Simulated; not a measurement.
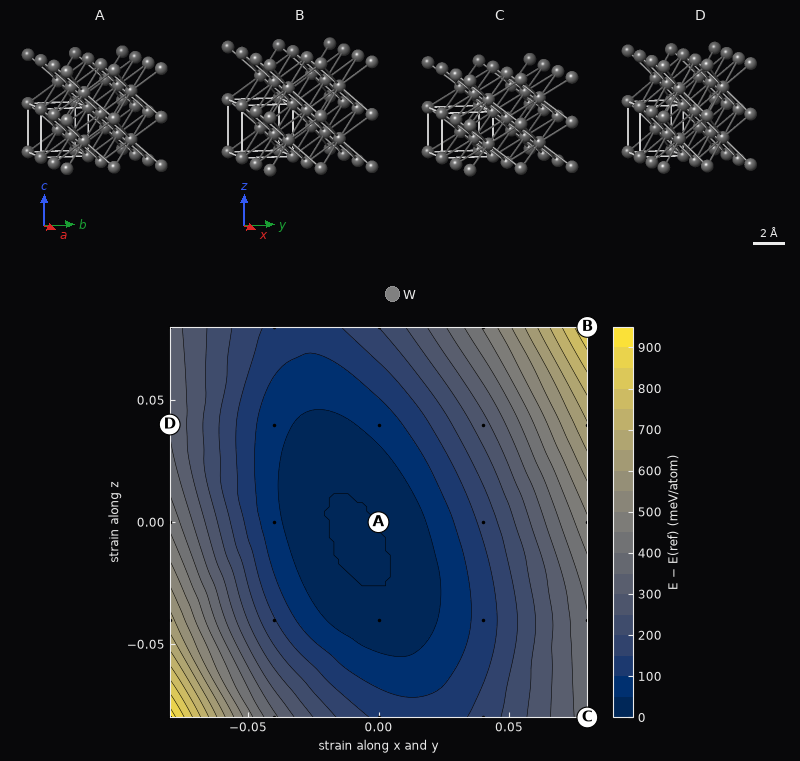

Crystalline W (Im-3m): the cell is strained equally along x and y and separately along z, with the atoms kept at their fractional coordinates. x, y and z are the Cartesian axes of the input. The map is interpolated between the computed points (dots). The lettered frames are marked on it. Style: ball-and-stick. Shown: the conventional cell (2 times the calculation's cell), repeated 3 × 2 × 2 with one cell outlined, slightly off an axis. Lengths and directions refer to the drawn axes.

Level of theory: DFT r2SCAN, scalar-relativistic, plane waves, PAW. (plane-wave cutoff 500 eV; k-point mesh 20 × 20 × 20; occupations gaussian; smearing width 0.15 eV; no spin polarisation). Energies (free energies at the smearing named) are counted from the cell as listed in its source, which wasn't relaxed.

### What does the map show?

In pairs of (strain along x and y; strain along z): the lowest computed point lies at (0.000, 0.000) (0 meV/atom), the highest at (−0.080, −0.080) (935 meV/atom). The valley is tilted: raising the in-plane strain is made harder by raising the strain along z. Over the ranges scanned the energy rises more along the first axis, the in-plane strain. The pressure runs from −47.5 GPa at (0.080, 0.080) to 113.3 GPa at (−0.080, −0.080). The frames lie at A (0.000, 0.000): 0 meV/atom, B (0.080, 0.080): 850 meV/atom, C (0.080, −0.080): 377 meV/atom, D (−0.080, 0.040): 348 meV/atom.

The computed points:

Rows: strain along x and y; columns: strain along z; values in meV/atom.

```
        −0.080  −0.040  0.000  0.040  0.080
−0.080     935     621    437    348    324
−0.040     363     154     66     70    137
 0.000     141      16      0     69    200
 0.040     171     121    163    280    455
 0.080     377     397    491    646    850
```

Run times: 25 of the runs behind this (r2SCAN single point) needed 4.7 to 17 s of wall time each (median 10 s), on one thread of AMD EPYC 7R43 (Zen 3) or Arm Neoverse V1. Launch command: `dft run input.yaml --threads 1 --pin off --max-ram 2560MiB --backend cpu --events-out ev --progress --plain --runs-dir out`. The hosts were shared with other jobs. The program was a development build.
